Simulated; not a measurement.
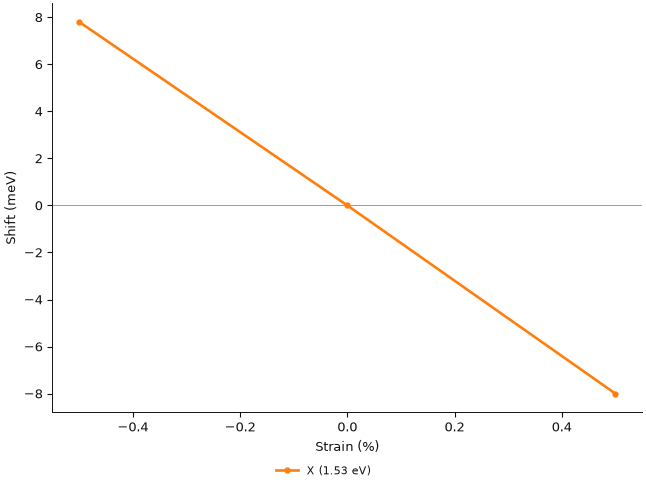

Shifts of the lowest conduction level at the points named, against the centre of the valence top at Γ (unstrained energies in the legend). The lowest empty level at Γ is degenerate or close to the next one, and isn't followed.

System: antifluorite-type Be2C, space group Fm-3m (No. 225), 3 atoms in the primitive cell, in a cell relaxed beforehand; cubic a = 4.321 Å. Here all lengths are changed by ±0.5 %, and the atoms are carried along without relaxing. Computed with an electronic-structure code: r2SCAN, all-electron LAPW, no spin polarisation, no spin-orbit coupling, 8×8×8 k mesh, fixed occupations.

Question: How fast does each conduction level move?

Answer: For each 1 % of strain: −16 meV at X. Over dlnV = 3 % that gives deformation potentials of −0.5 eV at X, against the valence top.

LDA, GGA and most meta-GGA functionals understate gaps.

Cost: 3 timed runs behind this (inputs of 3 atoms) took 1.7 to 1.8 s of wall time each, on one thread of AMD EPYC 9R45 (Zen 5). The hosts were shared with other jobs. The program was a development build.
